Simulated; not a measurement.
**CuO: single-point calculation (part 1 of 2)**

The run: single-point calculation of CuO (slab, 12 atoms in the cell). Method and program: DFT LDA, scalar-relativistic, plane waves, PAW, no spin polarisation.

The structure derives from an entry of the Crystallography Open Database.

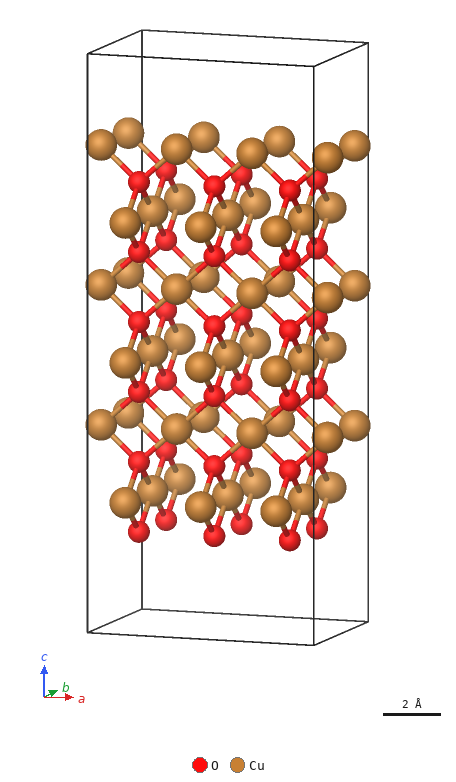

The structure (ball-and-stick view of the 3 × 2 repeat of the cell, with the vacuum cut short, seen slightly off an axis). Near neighbours in the crystal (not all of them lie inside the picture): O has 2 Cu at 1.90 Å; Cu has 4 O at 1.90 Å; O has 4 Cu at 1.90 Å; Cu has 2 O at 1.90 Å.

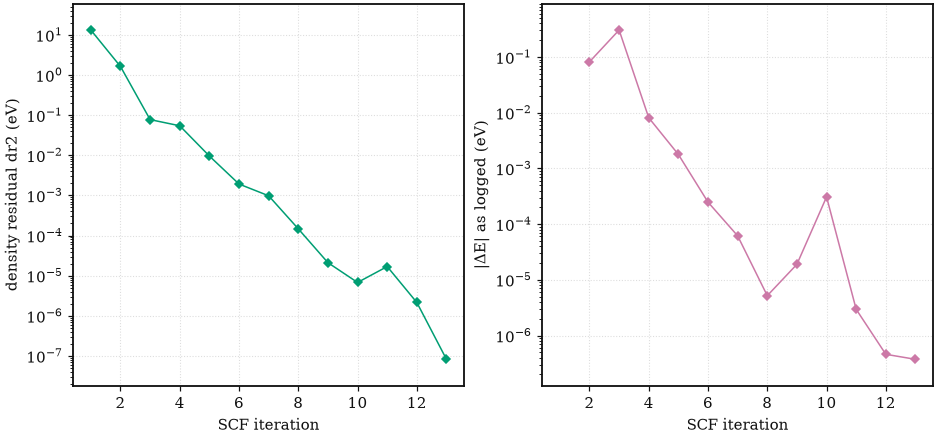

Convergence of the self-consistent field: density residual dr2 and size of the energy change against the SCF iteration. The residual comes down, with one marked jump up, by a factor of about 2.5, at step 11.

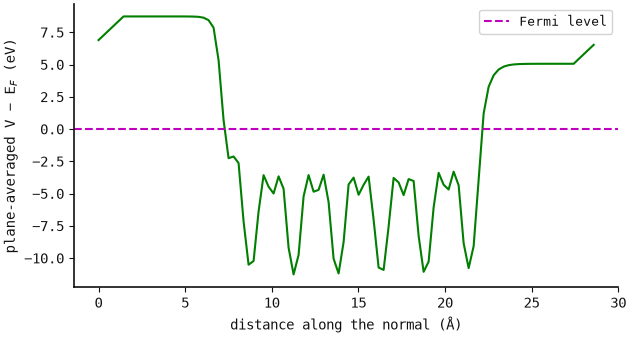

Plane average of the electrostatic potential energy of an electron across the cell, from the Fermi level. The vacuum level lies 5.06 eV above the Fermi level on the upper side and 8.73 eV on the lower.

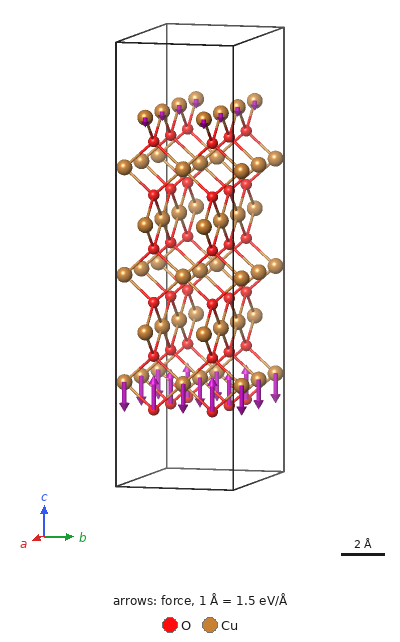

Forces on the atoms as pink arrows (ball-and-stick view of the 3 × 2 repeat of the cell, with the vacuum cut short, seen slightly off an axis); the smallest are left out. The largest act on O1 (2.46 eV/Å); Cu2 (2.12 eV/Å). Atoms are counted from 1 in the order of the input and aren't labelled in the picture. The geometry is not a stationary point of this energy.

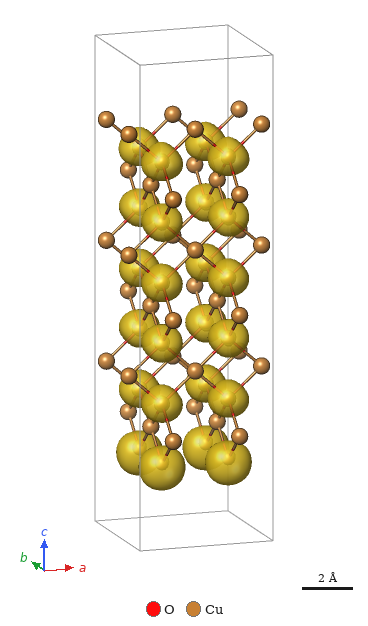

Isosurface of the electron localisation function at 0.65 (yellow), seen slightly off an axis. Core shells and regions of very low density are left out. Sticks mark near contacts. Counts are for one cell; the picture repeats the cell along the surface.  Values along some short contacts: Cu–O (1.90 Å): the ELF is about 0.25 at the midpoint (no shared pair; the contact is polar). The plotted fields are those of the smooth pseudo-waves, so they aren't physical inside the PAW spheres.

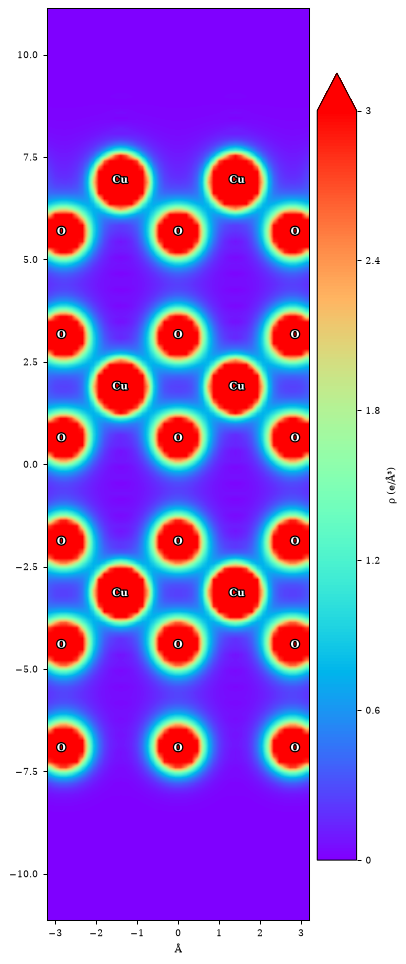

Valence electron density on the (010) plane of the calculation cell, a cut from vacuum to vacuum. The section cuts through O and Cu sites. Cu–O (1.90 Å): ρ at the midpoint is about 0.74 e/Å³. The density dies away to nearly zero in the vacuum.

These pictures come from the run below.

Input file:
```yaml
crystal:
  lattice:
    - [2.8527566706, 0.0, 0.0]
    - [0.0103612892, 2.8527378543, 0.0]
    - [0.0, 0.0, 28.8720507959]
  atoms:
    - { symbol: O, position: [0.5000109285, 0.5000985364, 0.2597667915] }
    - { symbol: Cu, position: [0.5001094649, 0.0001094649, 0.3034455567] }
    - { symbol: O, position: [0.5002080013, 0.5001203934, 0.3471243219] }
    - { symbol: Cu, position: [0.0002189298, 0.5002189298, 0.3908030871] }
    - { symbol: O, position: [0.5002298583, 0.5003174662, 0.4344818522] }
    - { symbol: Cu, position: [0.5003283947, 0.0003283947, 0.4781606174] }
    - { symbol: O, position: [0.5004269311, 0.5003393232, 0.5218393826] }
    - { symbol: Cu, position: [0.0004378596, 0.5004378596, 0.5655181478] }
    - { symbol: O, position: [0.5004487881, 0.500536396, 0.6091969129] }
    - { symbol: Cu, position: [0.5005473245, 0.0005473245, 0.6528756781] }
    - { symbol: O, position: [0.5006458609, 0.500558253, 0.6965544433] }
    - { symbol: Cu, position: [0.0006567894, 0.5006567894, 0.7402332085] }
basis:
  ecutwfc: 420
kpoints:
  mp_grid: { grid: [12, 12, 1] }
hamiltonian:
  xc: lda
scf:
  occupations: { method: gaussian, width: 0.1 }
output:
  forces: true
  stress: true
  eigenvalues: true
  write_density: true
  write_potential: true
  elf: true
  volumetric_format: npy
efield:
  axis: 3
  dipole_correction: true
```

Launch command:
```bash
dft run input.yaml --threads 1 --pin off --max-ram 2560MiB --backend cpu --events-out ev --progress --plain --runs-dir out
```

What the program printed:
```
Engine: dft, x86_64-unknown-linux-gnu
Pseudopotentials: kind: paw
Pseudopotential: O, paw, valence charge 6, recommended cutoff 420 eV (normal), O.paw
Pseudopotential: Cu, paw, valence charge 19, recommended cutoff 420 eV (normal), Cu.paw
Functional definition: SPW92
  exchange = slater_x
  correlation = pw_c
Crystal: 12 atoms, lattice volume = 234.966 Å³
Basis set: ecut = 420 eV, 4617 PW (Γ)
Bands: 90, of which v1, the nominal top of the filled ones, is band 75 counted from 1 (74 counted from 0)
Symmetry: 1 space group operations
Space group: P1 (ITA 1), of the structure as read, at distance tolerance 6.2e-5 Å
k-points: 74 of 144 (time reversal used)
Non-local potential: O, projectors of the file, l = 0: 2, l = 1: 2, l = 2: 1
Non-local potential: Cu, projectors of the file, l = 0: 3, l = 1: 2, l = 2: 3, l = 3: 1
PAW form: soft (Blöchl's): semilocal exchange-correlation on the pseudo side does not see the compensation charge
PAW frozen core: O, regenerated for the run's functional, and the local potential with it (the file was generated under x = pbe(κ = 0.804, μ = 0.2195149727645171), c = pbe(β = 0.06672455060314922))
PAW frozen core: Cu, regenerated for the run's functional, and the local potential with it (the file was generated under x = pbe(κ = 0.804, μ = 0.2195149727645171), c = pbe(β = 0.06672455060314922))
PAW one-centre angular grid: O, 110 points (default); XC on 64 Gauss nodes
PAW one-centre angular grid: Cu, 590 points (default); XC on 64 Gauss nodes
Initial density: superposition of atomic densities (neutral atoms: chi_scale 0, normalization atom), corrected by the library's trained network
Initial wavefunctions: pseudopotential atomic-orbital guess
Functional: x = slater, c = lda
```

Cost: a run of the LDA single point behind this (12 atoms in its input) took 2.8 min on one thread of Intel Xeon Platinum 8488C (Sapphire Rapids), with a peak memory of 1.2 GiB. The host was shared, and the program was a development build.
